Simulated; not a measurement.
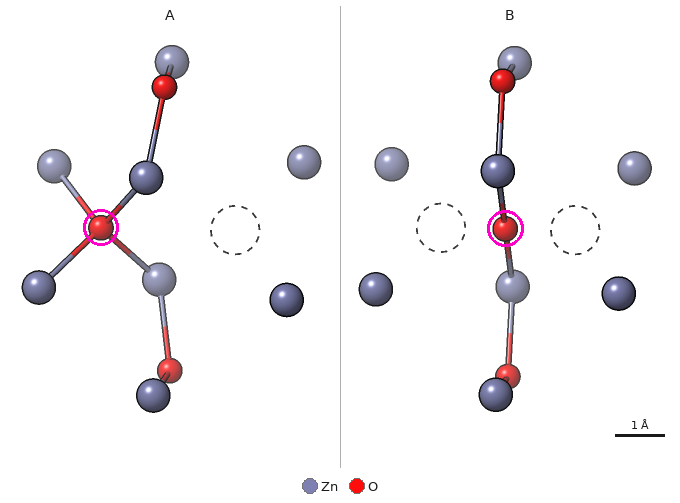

A vacancy jump of oxygen in ZnO (P4_2/mnm phase), in a cell of charge +2 (on a uniform background) with 15 atoms, whose images lie 6.5 Å apart. One frame is the relaxed vacancy; in the other the neighbouring O atom (ringed) was set half-way along its jump of 2.88 Å and all atoms were relaxed in the symmetry of that start. Dashed circles mark empty sites. A ball-and-stick model of the slice 3.8 Å thick through the jump, out to 3.8 Å from its middle, seen across the jump.

The calculation used DFT PBE, scalar-relativistic, plane waves, PAW. (plane-wave cutoff 420 eV; k-point mesh 4 × 4 × 4; occupations gaussian; smearing width 0.05 eV; no spin polarisation; atoms relaxed in a fixed cell; force threshold 0.02 eV/Å).

### Which frame is the half-way one, and how far apart are the two in energy?

Frame B is the half-way start after relaxation. It lies 1.87 eV above the relaxed vacancy. The atom stays half-way, on the straight line. The symmetry of the start was kept and can hold it there, so for a path with one hump at the middle this is the barrier or an upper bound to it. There it has 2 Zn as nearest neighbours, the closest at 1.81 Å. The gap on the mesh is 0.22 eV with the relaxed vacancy and 0.00 eV half-way.

Limits of the set-up: the periodic images lie only 6.5 Å apart, so the values are limited by the cell's size; the cell is charged, on a uniform background, and energies carry no finite-size correction.

Of two of the runs behind this (PBE relaxation; inputs of 15 atoms), the shorter needed 24 s of wall time and the longer 31 s, on 4 threads (processor not recorded). Launch command: `dft run input.yaml --threads 4 --pin off --max-ram 9216MiB --backend cpu --events-out ev --progress --plain --runs-dir out`. The program was a development build.
